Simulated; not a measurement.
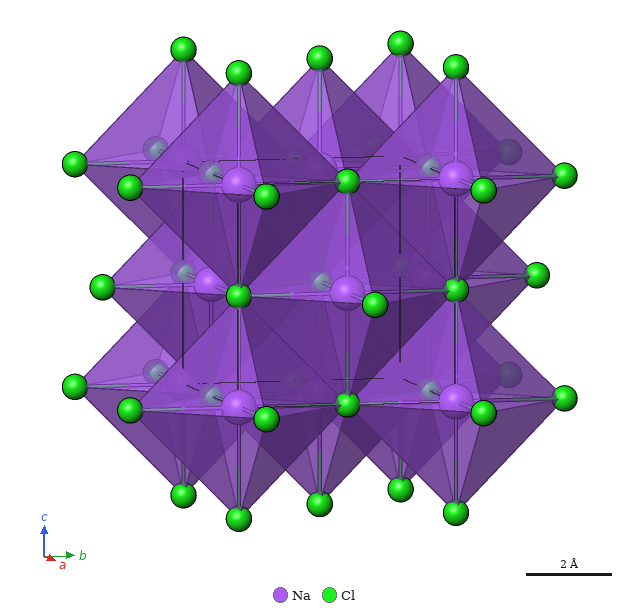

The figure gives a polyhedral picture of the atoms, viewed slightly off an axis. The parallelepiped is the conventional unit cell. Some neighbours outside the box are added.

The composition is NaCl.

### What is the name of this structure type?

Rock salt (NaCl type).

### Describe the environment of the Cl atoms.

Six Na in an octahedral arrangement at about 2.7 Å.

### Give the coordination environment of Na.

Six Cl in an octahedral arrangement at about 2.7 Å.

### What kind of network do the bonds form?

The bonds build a three-dimensional framework.

### What are the polyhedra, and do they share corners, edges or faces?

The polyhedra are NaCl6 octahedra; they share corners and edges.

Provenance: a structure listed in the Materials Project. Earlier steps of the study may have refined or changed the cell and positions. It was run through an electronic-structure code as a DFT input.

At this level of theory the cell isn't at rest (compressed, at 4 GPa), so its distances can differ from those at equilibrium, the more so the softer the solid.

The BLYP+D3(BJ)+ATM+U single point behind this (2 atoms in its input) took 4.3 s on one thread (processor not recorded). The command was `dft run input.yaml --threads 1 --pin off --max-ram 1331MiB --backend cpu --events-out ev --progress --plain --runs-dir out`. The program was a development build.
